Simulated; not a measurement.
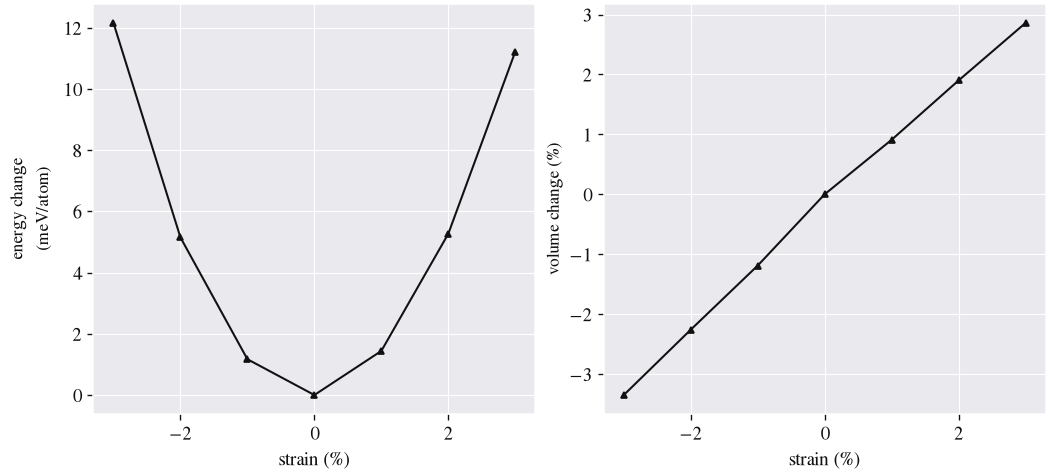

The plot gives the computed energy change and volume change against strain for Sn, space group Fd-3m (No. 227).

Structure:
```
CELL_PARAMETERS angstrom
3.32911 3.32911 0.00000
-3.32911 3.32911 0.00000
0.00000 0.00000 6.65821
ATOMIC_POSITIONS crystal
Sn 0.00000 0.00000 0.50000
Sn 0.00000 0.50000 0.25000
Sn 0.50000 0.50000 0.00000
Sn 0.50000 0.00000 0.75000
```

Calculation: energy, stress and cell of a relaxed crystal along a series of strains, atoms and what the cell freedom names relaxed within the symmetry; plane waves with PAW datasets, Γ-centred k mesh; energies extrapolated to zero smearing. Level: PBE, no spin polarisation.

- wave cutoff: 420 eV
- k mesh: 10×10×6
- occupations: Gaussian
- smearing width: 0.1 eV
- strain kind: biaxial in the ab plane
- cell freedom: length and tilt of c free

Question: Does the undistorted structure sit at the bottom of the curve?

Answer: Yes: the energy rises on both sides of the starting structure, which is therefore a minimum along this path.

Question: How does the volume change vary with strain?

Answer: It rises from −3.35 % at strain −3 % to 2.86 % at 3 %.

Question: Is there a gap?

Answer: No, the levels on the k mesh show a metal at every point.

Wall-clock times with 4 atoms in the input: PBE single point, 7.6 s; PBE cell relaxation (6 runs), 30 to 35 s each. They ran on one thread (processor not recorded). This isn't a like-for-like benchmark. The program was a development build.
